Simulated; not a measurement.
## What a change does: band-structure calculation on Re

System: Re (Fm-3m, 1 atom in the cell).
Method of run 1: DFT PBE, scalar-relativistic, plane waves, PAW, no spin polarisation.

The structure derives from an entry of the Crystallography Open Database. Text and figures count atoms from 1; the logs count them from 0 in places.

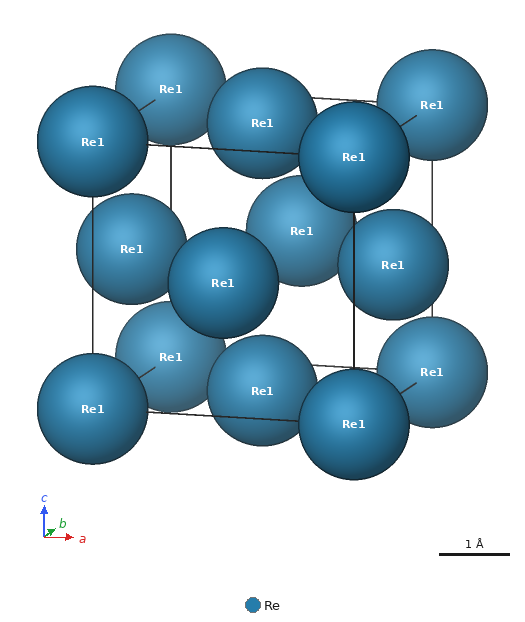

**Figure 1.** The structure as given in the input (spheres-only view of the cell 4 times as large as that of the calculation, set on its symmetry axes, seen slightly off an axis; atoms are numbered from 1 in the order of the input).

Input file, run 1:
```yaml
crystal:
  lattice:
    - [0.0, 1.9577236231, 1.9577236231]
    - [1.9577236231, 0.0, 1.9577236231]
    - [1.9577236231, 1.9577236231, 0.0]
  atoms:
    - { symbol: Re, position: [0.0, 0.0, 0.0] }
basis:
  ecutwfc: 420
kpoints:
  mp_grid: { grid: [18, 18, 18] }
  band_path:
    path:
      - [[0.0, 0.0, 0.0], [0.5, 0.0, 0.5], [0.625, 0.25, 0.625]]
      - [[0.375, 0.375, 0.75], [0.0, 0.0, 0.0], [0.5, 0.5, 0.5], [0.5, 0.25, 0.75], [0.5, 0.0, 0.5]]
    npoints: 14
hamiltonian:
  xc: pbe
scf:
  occupations: { method: gaussian, width: 0.1 }
  n_extra_bands: 6
output:
  forces: true
  stress: true
  eigenvalues: true
  populations: true
  dos: { projected: true, de: 0.02, nscf_kmesh: { grid: [27, 27, 27] } }
  bader: true
  write_density: true
  write_potential: true
  elf: true
  volumetric_format: npy
```

Launched with:
```bash
dft run input.yaml --threads 1 --pin off --max-ram 2560MiB --backend cpu --events-out ev --progress --plain --runs-dir out
```

Hardware: 1 thread of Intel Xeon (Granite Rapids), 144 GiB of memory available, shared host.

Output, shortened to warnings, some set-up lines, iterations and results (run 1):
```
Basis set: ecut = 420 eV, 283 PW (Γ), exchange–correlation on 40×40×40 points (8 copies of the dense FFT grid, shifted against one another)
Symmetry: 48 space group operations
k-points: 195 of 5832
Initial density: superposition of atomic densities (neutral atoms: chi_scale 0, normalization atom), corrected by the library's trained network
[...]
SCF iter   1: F=—  HF=-10868.013465 eV  |F-HF|=—  |Δ(HF+E_count)|=         —  Δρ=6.13e-3  dr2=1.48e-3  ethr=1.77e-3  ⟨swp⟩=5.0  Hψ=14539  notcnv=0  defer=64
SCF iter   2: F=—  HF=-10868.013841 eV  |F-HF|=—  |Δ(HF+E_count)|=   3.75e-4  Δρ=3.04e-3  dr2=3.05e-4  ethr=9.87e-6  ⟨swp⟩=1.3  Hψ=4427  notcnv=0  defer=65
SCF iter   3: F=—  HF=-10868.014104 eV  |F-HF|=—  |Δ(HF+E_count)|=   2.63e-4  Δρ=4.70e-4  dr2=1.31e-5  ethr=2.03e-6  ⟨swp⟩=1.0  Hψ=2485  notcnv=0  defer=65
SCF iter   4: F=—  HF=-10868.014103 eV  |F-HF|=—  |Δ(HF+E_count)|=   7.15e-7  Δρ=5.61e-5  dr2=1.68e-7  ethr=8.75e-8  ⟨swp⟩=2.6  Hψ=3564  notcnv=0  defer=65
SCF iter   5: F=-10868.014103 eV  HF=-10868.014103 eV  |F-HF|=2.78e-8  |Δ(HF+E_count)|=   8.39e-9  Δρ=3.18e-5  dr2=5.68e-8  ethr=1.12e-9  ⟨swp⟩=2.8  Hψ=3793  notcnv=0  …
SCF iter   6: F=-10868.014103 eV  HF=-10868.014103 eV  |F-HF|=1.30e-9  |Δ(HF+E_count)|=   1.98e-8  Δρ=7.08e-6  dr2=2.77e-9  ethr=3.79e-10  ⟨swp⟩=8.0  Hψ=14957  notcnv=0
SCF 1 converged in 6 iterations: F = -10868.014103 eV  dr2 = 2.77e-9
NSCF: frozen V_eff on 86 k-points
NSCF: frozen V_eff on 560 k-points
SCF converged after 6 iterations
Free energy (F): -10868.014103 eV
Harris-Foulkes:  -10868.014103 eV  (|F-HF|=1.30e-9)
Internal energy: -10868.009694 eV  (E = F + TS)
E sigma→0 (E₀):  -10868.011898 eV
Entropy (-TS):   -0.004409 eV (-4.409 meV/atom)
Fermi energy:    23.698131 eV
--- Per-component energies (eV) ---
  E_band       = -79.250678
  E_kinetic    = 540.375898
  E_local      = -773.457559  (includes V_loc(G=0)·N_el)
  E_nonlocal   = 48.377219
  E_hartree    = 276.321569
  E_xc         = -403.796768
  E_vxc        = -303.835753  (∫ρ·V_xc dr)
  E_paw        = -8658.909089  (= ΣΔE_a)
  E_vpaw       = -143.352919  (= ΣTr[D̂ρ^β])
  E_aug_tail   = -0.000067  (compensation charges beyond the density's cutoff)
  E_ewald      = -1896.920896
  E_smearing   = -0.004409  (= −TS)
  E_closure    = 0.000000  (closes the sum)
  Σ components = -10868.014103   (vs F -10868.014103, Δ=0.00e0)
--- Forces (eV/Å), atoms counted from 1 ---
  atom   1  Re    -0.00000000    -0.00000000    -0.00000000
  max |Σ_I F_I| component: 6.78e-32 eV/Å
--- Stress (GPa, compression-positive) ---
       -0.004371       0.000000       0.000000
       -0.000000      -0.004371      -0.000000
        0.000000      -0.000000      -0.004371
  P = ⅓ Tr σ = -0.0044 GPa (-0.044 kbar)
--- Löwdin populations: 1 site ---
  site symbol       q [e]
     0     Re     14.8277
  spilling = 0.011488 (of n_electrons = 15.000000)
--- Bader charges: 1 site ---
  site symbol  charge [e]  shift [e]
     0     Re      0.0000     0.0000
  estimated error of the sums over rays = 7.9e-7 e
```

Run 2 used a changed input.

The two runs side by side:

```csv
quantity,run 1,run 2
outcome,converged,converged
free energy per atom (eV),−10868.0141,−10607.5476
"energy per atom, smearing taken to zero (eV)",−10868.0119,−10607.5454
gap on the mesh (eV),0.00,0.00
pressure (GPa),0.00,−15.50
largest force (eV/Å),0.000,0.000
SCF iterations,6,6
irreducible k-points,195,195
plane waves at Γ,283,283
wall time (shared host),7 s,7.3 s
```

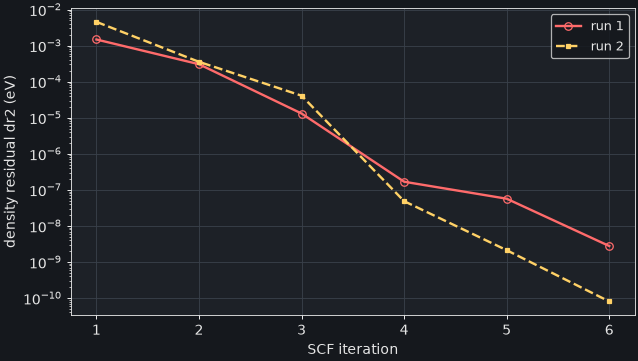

**Figure 2.** Convergence of the two runs: density residual dr2 against the SCF iteration. Run 1 takes 6 iterations in all, and run 2 takes 6.

What was changed in the input?

The change (lines with − go, lines with + come):
```diff
-  xc: pbe
+  xc: lda
```

The total energies belong to different methods, so their difference says nothing on which is more stable or more accurate. The pressure goes from 0.00 to −15.50 GPa. The functional changes from PBE to LDA. Along LDA, PBEsol, PBE and RPBE the binding weakens and the preferred volume grows, so the same cell is under more pressure with the later ones. The number of SCF iterations is the same.

Output, shortened to warnings, some set-up lines, iterations and results (run 2):
```
Basis set: ecut = 420 eV, 283 PW (Γ)
Symmetry: 48 space group operations
k-points: 195 of 5832
Initial density: superposition of atomic densities (neutral atoms: chi_scale 0, normalization atom), corrected by the library's trained network
[...]
SCF iter   1: F=—  HF=-10607.548827 eV  |F-HF|=—  |Δ(HF+E_count)|=         —  Δρ=8.10e-3  dr2=4.55e-3  ethr=1.77e-3  ⟨swp⟩=5.0  Hψ=14716  notcnv=0  defer=60
SCF iter   2: F=—  HF=-10607.547565 eV  |F-HF|=—  |Δ(HF+E_count)|=   1.26e-3  Δρ=3.46e-3  dr2=3.55e-4  ethr=3.03e-5  ⟨swp⟩=1.2  Hψ=4399  notcnv=0  defer=60
SCF iter   3: F=—  HF=-10607.547633 eV  |F-HF|=—  |Δ(HF+E_count)|=   6.80e-5  Δρ=1.16e-3  dr2=4.09e-5  ethr=2.37e-6  ⟨swp⟩=1.0  Hψ=2449  notcnv=0  defer=60
SCF iter   4: F=—  HF=-10607.547643 eV  |F-HF|=—  |Δ(HF+E_count)|=   1.00e-5  Δρ=3.32e-5  dr2=4.85e-8  ethr=2.72e-7  ⟨swp⟩=1.0  Hψ=2449  notcnv=0  defer=60
SCF iter   5: F=-10607.547643 eV  HF=-10607.547643 eV  |F-HF|=1.59e-9  |Δ(HF+E_count)|=   3.31e-9  Δρ=6.24e-6  dr2=2.12e-9  ethr=3.24e-10  ⟨swp⟩=2.0  Hψ=3918  notcnv=0  …
SCF iter   6: F=-10607.547643 eV  HF=-10607.547643 eV  |F-HF|=5.46e-11  |Δ(HF+E_count)|=  7.93e-10  Δρ=1.35e-6  dr2=8.03e-11  ethr=1.42e-11  ⟨swp⟩=7.4  Hψ=14000  notcnv=0
SCF 1 converged in 6 iterations: F = -10607.547643 eV  dr2 = 8.03e-11
NSCF: frozen V_eff on 86 k-points
NSCF: frozen V_eff on 560 k-points
SCF converged after 6 iterations
Free energy (F): -10607.547643 eV
Harris-Foulkes:  -10607.547643 eV  (|F-HF|=5.46e-11)
Internal energy: -10607.543060 eV  (E = F + TS)
E sigma→0 (E₀):  -10607.545352 eV
Entropy (-TS):   -0.004583 eV (-4.583 meV/atom)
Fermi energy:    23.329659 eV
--- Per-component energies (eV) ---
  E_band       = -84.412510
  E_kinetic    = 540.797967
  E_local      = -780.267558  (includes V_loc(G=0)·N_el)
  E_nonlocal   = 53.961815
  E_hartree    = 276.937244
  E_xc         = -400.645365
  E_vxc        = -304.408562  (∫ρ·V_xc dr)
  E_paw        = -8401.725275  (= ΣΔE_a)
  E_vpaw       = -148.370345  (= ΣTr[D̂ρ^β])
  E_aug_tail   = -0.000068  (compensation charges beyond the density's cutoff)
  E_ewald      = -1896.920896
  E_core_change = 0.319076  (= ΣΔE_core)
  E_smearing   = -0.004583  (= −TS)
  E_closure    = 0.000000  (closes the sum)
  Σ components = -10607.547643   (vs F -10607.547643, Δ=0.00e0)
--- Forces (eV/Å), atoms counted from 1 ---
  atom   1  Re     0.00000000     0.00000000    -0.00000000
  max |Σ_I F_I| component: 7.89e-31 eV/Å
--- Stress (GPa, compression-positive) ---
      -15.495343      -0.000000      -0.000000
        0.000000     -15.495343      -0.000000
       -0.000000       0.000000     -15.495343
  P = ⅓ Tr σ = -15.4953 GPa (-154.953 kbar)
--- Löwdin populations: 1 site ---
  site symbol       q [e]
     0     Re     14.8357
  spilling = 0.010953 (of n_electrons = 15.000000)
--- Bader charges: 1 site ---
  site symbol  charge [e]  shift [e]
     0     Re      0.0000     0.0000
  estimated error of the sums over rays = 7.7e-7 e
```

For both runs: Spin–orbit coupling is left out, which matters for Re. For run 2: The cell is under a tension of 15.5 GPa at this level, so it is not at its volume of zero pressure.
